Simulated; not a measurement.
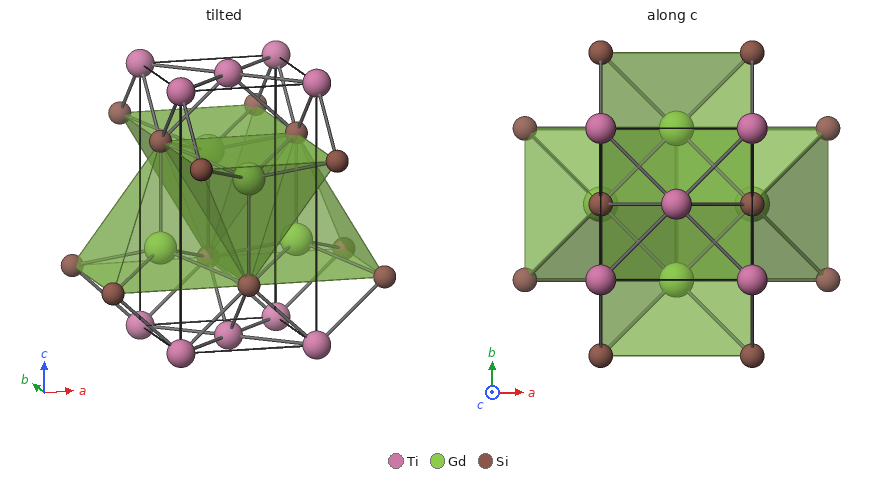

An orthographic polyhedral view of the structure, slightly off an axis and along the c axis. The outline marks the conventional unit cell. A few atoms beyond the faces are included. Cell: a = 4.046 Å, b = 4.046 Å, c = 7.640 Å, α = 90.00°, β = 90.00°, γ = 90.00°.

- The solid is GdTiSi.
- Symmetry: P4/nmm (No. 129), primitive tetragonal lattice.
- The prototype is PbFCl type.
- One cell contains 2 Gd, 2 Ti, 2 Si, 6 atoms in all.
- Every Ti atom has four Ti and four Si (about 2.9 Å to Ti, 2.8 Å to Si) as neighbours. Each Gd atom is coordinated by five Si at about 3.0 to 3.1 Å. Si is coordinated by five Gd and four Ti (about 3.0 to 3.1 Å to Gd, 2.8 Å to Ti).
- The bonds build a three-dimensional framework.

The structure comes from a structure as deposited in the Crystallography Open Database. Earlier steps of the study may have refined or changed the cell and positions. It was run through an electronic-structure code as a DFT input.

At this level of theory the cell isn't at rest (force components up to 0.9 eV/Å), so its distances can differ from those at equilibrium, the more so the softer the solid.

Run time: the run behind this (6 atoms in its input) took 5 min on 2 threads (processor not recorded). The program was a development build.
